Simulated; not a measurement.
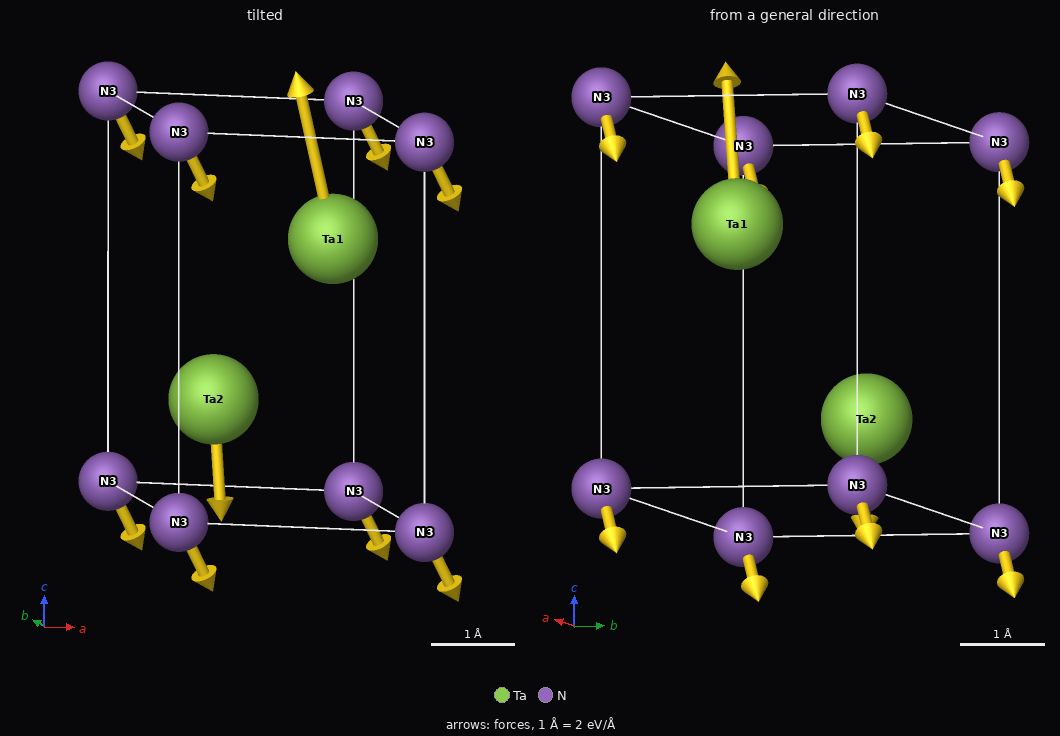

Figure: spheres-only view slightly off an axis and from a general direction. One simulation cell is framed, with atoms on its boundary repeated. The arrows are the computed forces on the atoms.

System: Ta₂N. All computed values are from DFT PBEsol, scalar-relativistic, plane waves, PAW. Settings: wavefunction cutoff 420 eV, the zone sampled with 18×18×10 points, Gaussian smearing of 0.15 eV, no spin polarisation.

### Are the atoms in equilibrium?

No. The atoms still feel forces of up to about 3.4 eV/Å, far above a usual threshold of 0.01 to 0.03 eV/Å.

### Which atom carries the strongest force?

Ta1, about 3.4 eV/Å.

### How large is the mean force on each element?

Mean magnitudes: about Ta 2.7 eV/Å, N 1.5 eV/Å.

The model was built from a structure listed in the Materials Project. The cell was then strained or its atoms displaced on purpose. The program was used for an electronic-structure calculation on it.

Timing: the PBEsol single point behind this (3 atoms in its input) took 24 s of wall time on 2 threads of Intel Xeon 6975P-C (Granite Rapids), with a peak memory of 1.4 GiB. The host was shared, so the time is rough. The program was a development build.
